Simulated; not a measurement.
The calculation's input:

```
crystal:
  lattice:
    - [5.0271206966, 0.0, 0.0]
    - [-2.5135603482, 4.3536142311, 0.0]
    - [0.0, 0.0, 5.5033157164]
  atoms:
    - { symbol: Si, position: [0.5, 0.0, 0.0] }
    - { symbol: Si, position: [0.5, 0.5, 0.3333333333] }
    - { symbol: Si, position: [0.0, 0.5, 0.6666666667] }
    - { symbol: O, position: [0.41725657, 0.208628285, 0.1666666667] }
    - { symbol: O, position: [0.791371715, 0.208628285, 0.8333333333] }
    - { symbol: O, position: [0.208628285, 0.41725657, 0.5] }
    - { symbol: O, position: [0.58274343, 0.791371715, 0.1666666667] }
    - { symbol: O, position: [0.208628285, 0.791371715, 0.8333333333] }
    - { symbol: O, position: [0.791371715, 0.58274343, 0.5] }
hamiltonian:
  xc: pbe
  pseudopotentials: { kind: paw }
kpoints:
  mp_grid: { grid: [6, 6, 5] }
scf:
  occupations: { method: fermi_dirac, width: 0.05 }
output:
  forces: true
  stress: true
  eigenvalues: true
  write_density: true
  write_potential: true
  elf: true
  volumetric_format: npy
```

Launched as:

```sh
dft run input.yaml --threads 4 --pin off --max-ram 11264MiB --backend cpu --events-out ev --progress --plain --runs-dir out
```

Below, planes, directions and counts refer to the conventional cell (a = 5.03 Å, b = 5.03 Å, c = 5.50 Å, α = 90.00°, β = 90.00°, γ = 120.00°).

Space group P6₂22; a cell that goes back to a database of computed crystals (as listed there, or changed since), not necessarily the ambient phase; not relaxed (largest force 0.4 eV/Å); computed pressure about 9 GPa in this cell.

All numbers below come from Kohn-Sham DFT of a periodic cell, PBE, built-in PAW.

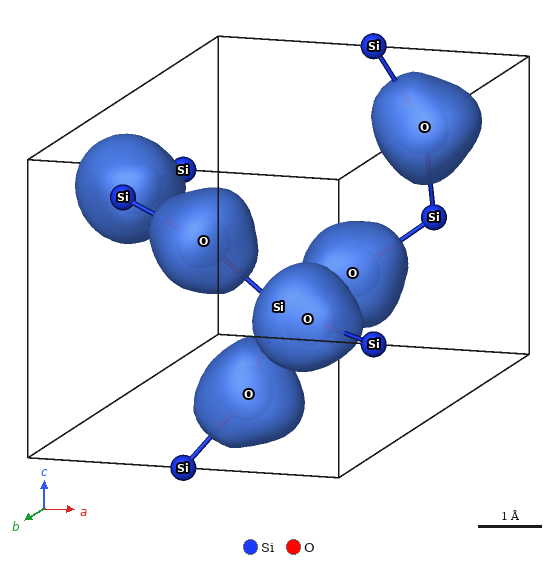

SiO$_{2}$. Isosurface of the electron localisation function at 0.75 (blue), seen at an oblique angle. Only the valence region is drawn (cores and ρ < 0.01 e/Å³ removed). Sticks mark near contacts.

Describe the localisation domains.

The ELF exceeds this value in six regions on O in which the atom's valence shell and bonds are merged, counted in one cell of 9 atoms. Regions shared between cells count once. Profiles from the grid: Si–O (1.60 Å): the ELF peaks at about 0.85 between the atoms: a polar covalent bond.

Does the calculation give a band gap?

It is gapped, with a Kohn–Sham gap of 5.8 eV at the computed k-points (the band edges may lie off the mesh, which would make the gap smaller).

The PBE single point behind this (9 atoms in its input) took 4.7 s of wall time on 4 threads of Arm Neoverse N1, with a peak memory of 0.41 GiB. The host was shared with other jobs. The program was a development build.
